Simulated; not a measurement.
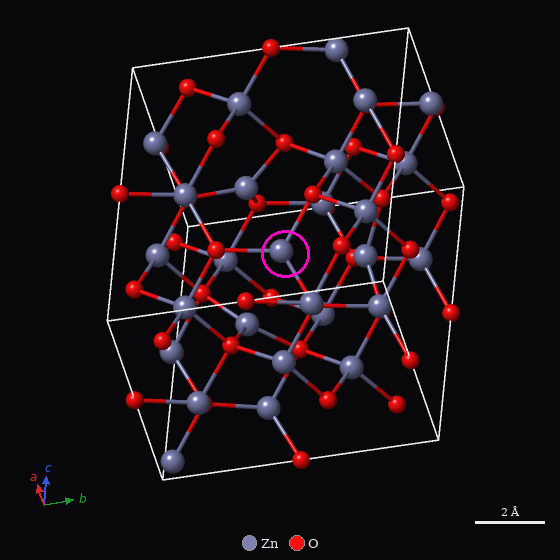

Ball-and-stick model, viewed from a general direction. The wireframe shows the supercell. The host is ZnO, in a cell of 48 sites, and the cell carries a charge of +2. A ring marks the defect's site.

Q: Which defect is modelled here, and what are its neighbours?

A: An oxygen vacancy. Around the empty site lie four Zn at about 2.5 Å.

The atoms were relaxed in the host's cell with DFT PBE, scalar-relativistic, plane waves, PAW.

The PBE relaxation behind this (47 atoms in its input) took 56 s (wall time) on 4 threads of Intel Xeon at 2.5 GHz (Skylake/Cascade Lake), with a peak memory of 0.84 GiB. The machine was shared, and the program was a development build.
